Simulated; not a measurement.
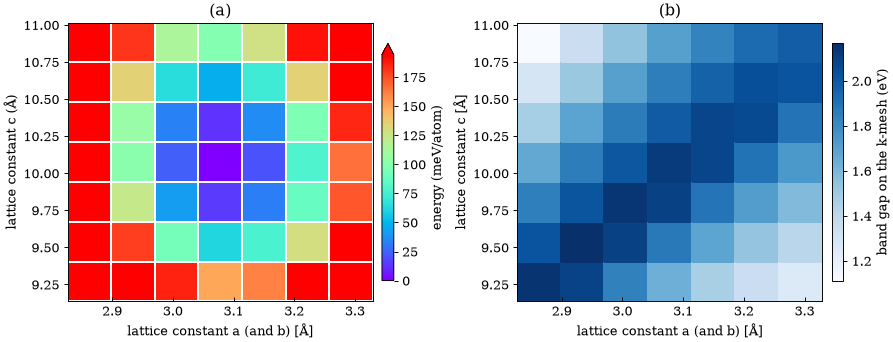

SiC (P6_3mc, No. 186; 8 atoms in the cell). The energy is mapped over the lattice constants a and c of the conventional cell. Coordinates scanned: (1) lattice constant a (and b); (2) lattice constant c. Nothing is relaxed (fractional coordinates fixed). The grid has 7 × 7 points. Points are written as (first, second). Energies are in meV/atom, from the lowest grid point. All numbers below come from DFT PBEsol, scalar-relativistic, plane waves, PAW. Settings: cutoff 520 eV, k-mesh 12×12×4 in the order of the run's cell vectors, gaussian smearing 0.05 eV, no spin polarisation.

Panel (a) is the energy; panel (b) is the computed band gap on the k-mesh, in eV.

Drawn: one coloured cell a grid point, one colour for all values above the top of the scale.

How does the band gap on the k-mesh vary over the map, and what is it at the lowest grid point?

Answer. It runs from 1.11 eV at (2.863 Å, 10.882 Å) to 2.17 eV at (2.934 Å, 9.538 Å). At the lowest grid point, (3.078 Å, 10.076 Å), it is 2.12 eV.

PAW datasets: the set soft_1.

Timing: the run behind this (8 atoms in its input) took 12 min (wall time) on 2 threads of Arm Neoverse N1. Launch command: `dft run input.yaml --threads 2 --pin off --max-ram 4096MiB --backend cpu --events-out ev --progress --plain --runs-dir out`. The host was shared with other jobs. The program was a development build.
